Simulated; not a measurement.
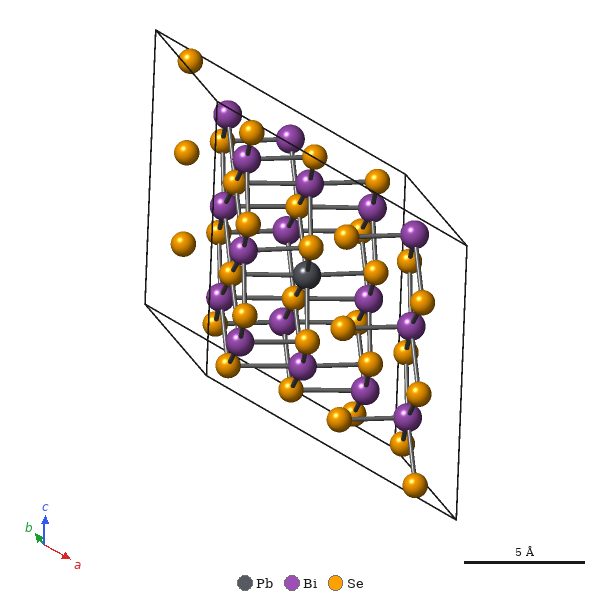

Ball-and-stick representation of a periodic structure, projected slightly off an axis. The lines enclose the supercell; boundary atoms appear with their images. The host is Bi2Se3, in a cell of 45 sites, and the cell is neutral.

Q: Where does the cell differ from the host, and how?

A: Lead on a bismuth site (a substitutional impurity). It is bonded to six Se in a distorted octahedral arrangement at about 2.9 to 3.2 Å.

The calculation: DFT PBE, scalar-relativistic, plane waves, PAW, with E_cut = 420 eV, k-point mesh 2×2×2, Gaussian smearing of 0.01 eV, collinear spins.

Q: Does the defective cell carry a moment?

A: Yes, a net moment of 1.0 μB per cell in this solution.

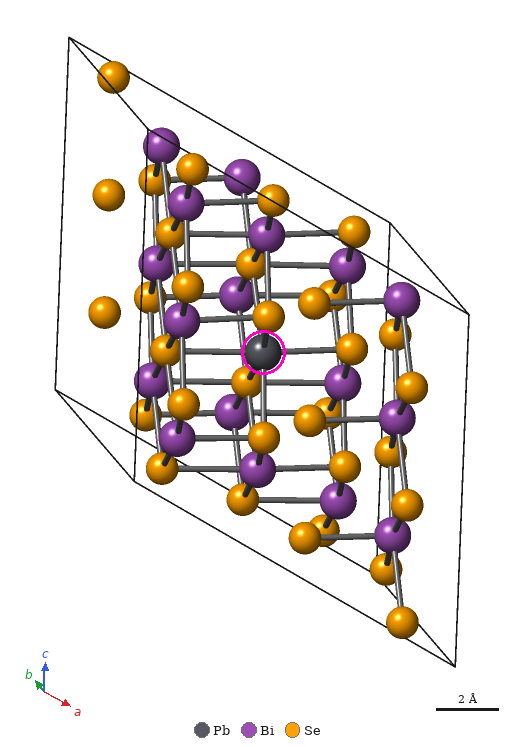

The same cell with a ring at the defect's site.

The atoms were relaxed in the host's cell with DFT PBE, scalar-relativistic, plane waves, PAW.

Timing: the PBE relaxation behind this (45 atoms in its input) took 26 min on 4 threads of Arm Neoverse V1, with a peak memory of 7.4 GiB. The machine was shared, and the program was a development build.
